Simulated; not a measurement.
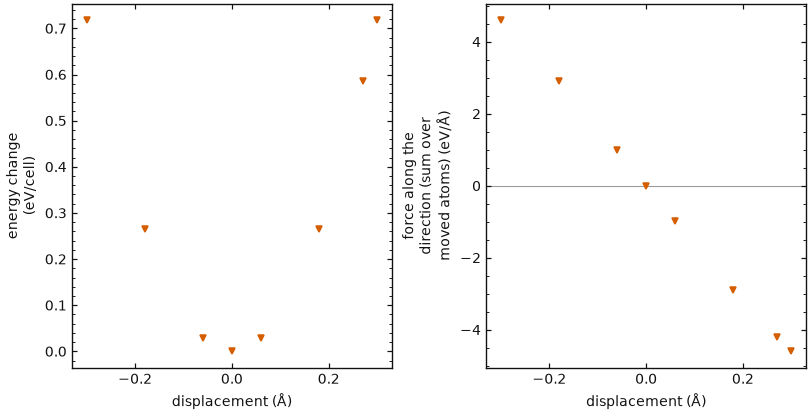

The figure shows the energy change and force along the direction (sum over moved atoms) against displacement for AlGaN₂, space group P-4m2 (No. 115).

The given structure:
```xyz
4
Lattice="3.1153 0.0000 0.0000 0.0000 3.1153 0.0000 0.0000 0.0000 4.3843" Properties=species:S:1:pos:R:3 pbc="T T T"
Al    1.5576    1.5576    2.1922
Ga    0.0000    0.0000    0.0000
N     1.5576    0.0000    3.2446
N     0.0000    1.5576    1.1397
```

Computed with an electronic-structure code: one atom of a crystal moved along a line, all else fixed, by plane-wave density functional theory with PAW datasets, free energies less that of the undisturbed cell; scalar-relativistic. Level: LDA, no spin polarisation.

- wave cutoff: 420 eV
- k mesh: 8×8×6
- occupations: Gaussian
- smearing width: 0.05 eV
- k shift: (0, 0, 0) (mesh steps)
- start: relaxed
- moved atom: 3
- direction: (0.7071, 0.7071, 0) (Cartesian unit vector)

The points at displacement −0.24, −0.12, 0.06, 0.18 and 0.3 follow from computed ones by symmetry.

The points at displacement −0.24 Å, −0.12 Å, 0.09 Å, 0.12 Å, 0.15 Å, 0.21 Å and 0.24 Å are left out of the plot. What values does the calculation give there?

```
displacement (Å)  energy change (eV/cell)  force along the direction (sum over moved atoms) (eV/Å)
           -0.24                   0.4658                                                     3.79
           -0.12                   0.1186                                                     1.96
            0.09                   0.0669                                                    -1.48
            0.12                   0.1186                                                    -1.96
            0.15                   0.1846                                                    -2.44
            0.21                   0.3587                                                    -3.35
            0.24                   0.4658                                                    -3.79
```

Time and hardware: 10 of the runs behind this (LDA single point; inputs of 4 atoms) took 4.2 to 14 s of wall time each (median 9.7 s), on one thread of Intel Xeon Platinum 8488C (Sapphire Rapids). Launch command: `dft run input.yaml --threads 1 --pin off --max-ram 2560MiB --backend cpu --events-out ev --progress --plain --runs-dir out`. The hosts were shared, and the program was a development build.
